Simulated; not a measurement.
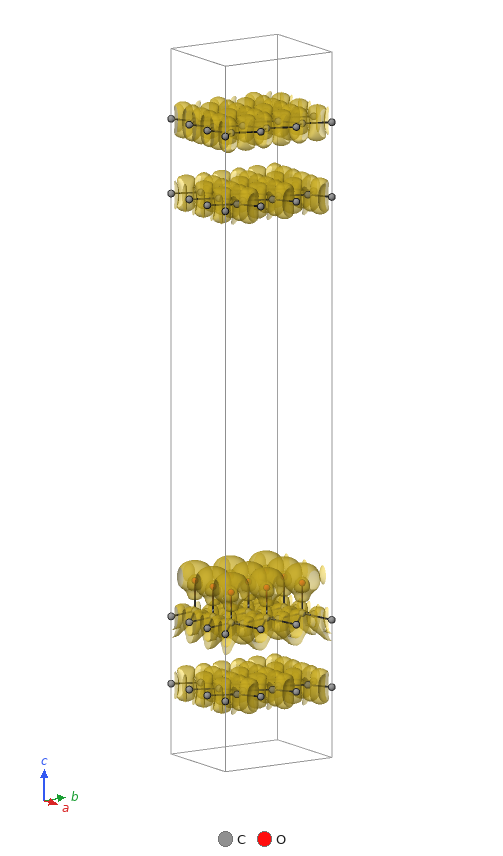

Figure. C$_{8}$O (slab). Isosurface of the electron localisation function at 0.7 (yellow), seen slightly off an axis. Only the valence region is drawn (cores and ρ < 0.01 e/Å³ removed). Sticks mark near contacts.

Method: DFT PBE+D3(BJ), scalar-relativistic, plane waves, PAW.

What do the ELF domains correspond to?

At this value the surface marks out nine regions between bonded C–C atoms, one region on C in which the atom's valence shell and bonds are merged and one region on O in which the atom's valence shell and bonds are merged, counted in one cell of 9 atoms. Counts are for one cell; the picture repeats the cell along the surface.

Values along some short contacts:
C–O (1.38 Å): the ELF peaks at about 0.85 between the atoms. C–C (1.42 Å): the ELF peaks at about 0.95 between the atoms.

Time and hardware: the PBE+D3(BJ) relaxation behind this (9 atoms in its input) took 96 s on 2 threads of Intel Xeon at 2.7 GHz, with a peak memory of 0.52 GiB. The host was shared, and the program was a development build.
